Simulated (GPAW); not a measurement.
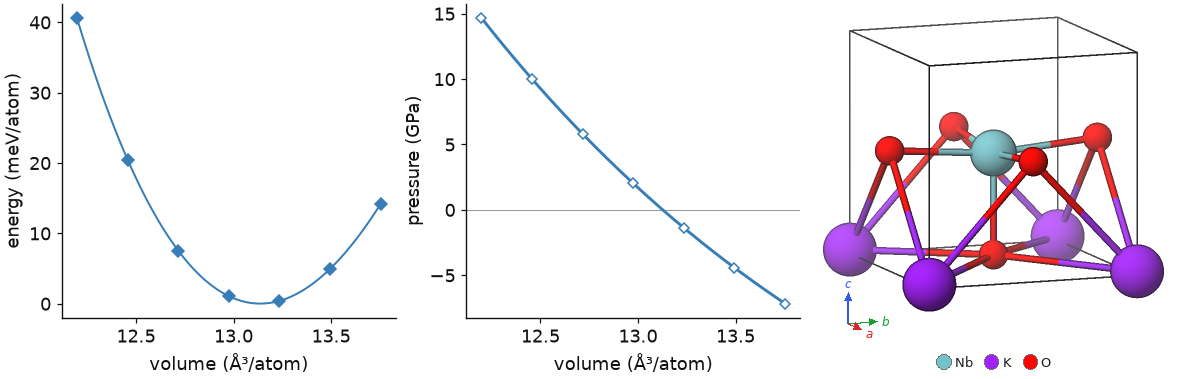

The plot gives the computed energy and pressure against volume for KNbO₃, space group P4mm (No. 99). The conventional cell is drawn beside the plot.

The given structure:
```
Nb K O
1.0
     3.99600    0.00000    0.00000
     0.00000    3.99600    0.00000
     0.00000    0.00000    4.06300
Nb K O
1 1 3
Direct
  0.50000 0.50000 0.50000
  0.00000 0.00000 0.01800
  0.00000 0.50000 0.54000
  0.50000 0.00000 0.54000
  0.50000 0.50000 0.04400
```

Method: PAW DFT in plane waves, on a grid or in atomic orbitals, no spin polarisation; energies at scaled volumes of the given cell, shape and fractions fixed, counted from the fit's minimum, third-order Birch-Murnaghan fit (GPAW 26.7.0). Level: PBE.

k mesh 7×7×7; occupations Fermi–Dirac; smearing width 0.05 eV; potentials GPAW PAW data sets (gpaw data 1.2.1); wave cutoff 800 eV; program settings basis pw.

What equilibrium volume and bulk modulus follow from the curve?

Answer. A third-order Birch–Murnaghan fit gives V0 = 13.14 Å³/atom, B0 = 170 GPa and B′ = 4.4.

Read off the course of the pressure.

Answer. It falls from 14.67 GPa at volume 12.20 Å³/atom to −7.17 GPa at 13.75 Å³/atom, and changes sign near 13.13 Å³/atom.

Limits of the calculation: the atomic fractions, and in a volume scan the shape, are frozen while scaling, which makes layered, chain and framework solids too stiff.

Timing: the PBE equation of state behind this (5 atoms in its input) took 9.1 min (wall time) on one thread of Intel Xeon Platinum 8488C (Sapphire Rapids). The host was shared with other jobs, which can slow a run.
